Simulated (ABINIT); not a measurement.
System: ZrN (space group Fm-3m).

Calculation (ABINIT 10.8.3): plane-wave DFT, no spin polarisation; energies at scaled volumes of the given cell, shape and fractions fixed, counted from the fit's minimum, third-order Birch-Murnaghan fit. All runs: no spin polarisation.

k mesh 10×10×10; occupations Fermi–Dirac; smearing width 0.05 eV; potentials JTH PAW PBE v2.0.

Settings that differ: PBE + D3(BJ): wave cutoff 680 eV; PBE + D2: wave cutoff 707 eV; SOGGA: wave cutoff 680 eV; PW91: wave cutoff 680 eV; PBE + D3: wave cutoff 680 eV.

What does the calculation give for the energy against volume, with one curve for each functional? The cases: PBE + D3(BJ); PBE + D2; SOGGA; PW91; PBE + D3.

The fitted equilibrium volumes, smallest first, are SOGGA 11.708, PBE + D3(BJ) 11.837, PBE + D3 11.860, PBE + D2 12.090, PW91 12.111 Å³/atom. The fitted bulk moduli, smallest first, are PW91 250.3, PBE + D2 260.2, PBE + D3(BJ) 261.7, PBE + D3 261.7, SOGGA 272.8 GPa.

PBE + D3(BJ):
| volume (Å³/atom) | energy (meV/atom) |
| --- | --- |
| 11.44 | 11.74 |
| 11.68 | 1.76 |
| 11.92 | 0.49 |
| 12.17 | 7.14 |
| 12.41 | 20.86 |
| 12.65 | 40.93 |
| 12.90 | 66.71 |

PBE + D2:
| volume (Å³/atom) | energy (meV/atom) |
| --- | --- |
| 11.44 | 31.17 |
| 11.68 | 11.89 |
| 11.92 | 1.90 |
| 12.17 | 0.39 |
| 12.41 | 6.63 |
| 12.65 | 19.89 |
| 12.90 | 39.64 |

SOGGA:
| volume (Å³/atom) | energy (meV/atom) |
| --- | --- |
| 11.44 | 5.58 |
| 11.68 | 0.06 |
| 11.92 | 3.25 |
| 12.17 | 14.29 |
| 12.41 | 32.30 |
| 12.65 | 56.62 |
| 12.90 | 86.53 |

PW91:
| volume (Å³/atom) | energy (meV/atom) |
| --- | --- |
| 11.44 | 32.35 |
| 11.68 | 12.75 |
| 11.92 | 2.31 |
| 12.17 | 0.20 |
| 12.41 | 5.55 |
| 12.65 | 17.61 |
| 12.90 | 35.74 |

PBE + D3:
| volume (Å³/atom) | energy (meV/atom) |
| --- | --- |
| 11.44 | 13.13 |
| 11.68 | 2.30 |
| 11.92 | 0.26 |
| 12.17 | 6.21 |
| 12.41 | 19.27 |
| 12.65 | 38.72 |
| 12.90 | 63.92 |

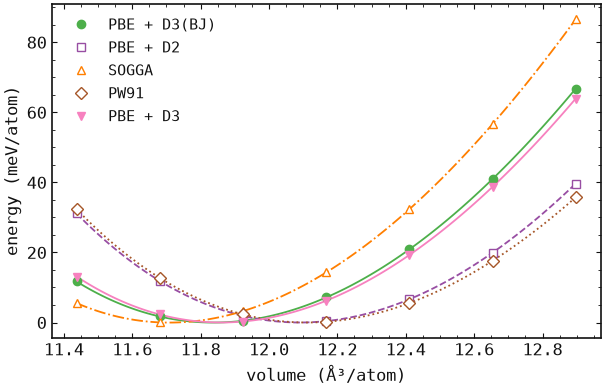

Limits of the calculation: pressures at fixed basis lie under the slope of the energies; the cutoff is too low for a sound stress, which is left out (PBE + D3(BJ), SOGGA, PW91, PBE + D3).

Wall times with 2 atoms in the input: PW91 equation of state, 2.3 min; PBE+D3(BJ) equation of state, 2.4 min; PBE+D3 equation of state, 2.4 min; PBE+D2 equation of state, 2.5 min; SOGGA equation of state, 3.1 min. They ran on one thread of Arm Neoverse V1 or Arm Neoverse V2. Launch command: `abinit run.abi > log 2>&1`. Each time covers all that its run computed. The hosts were shared with other jobs.
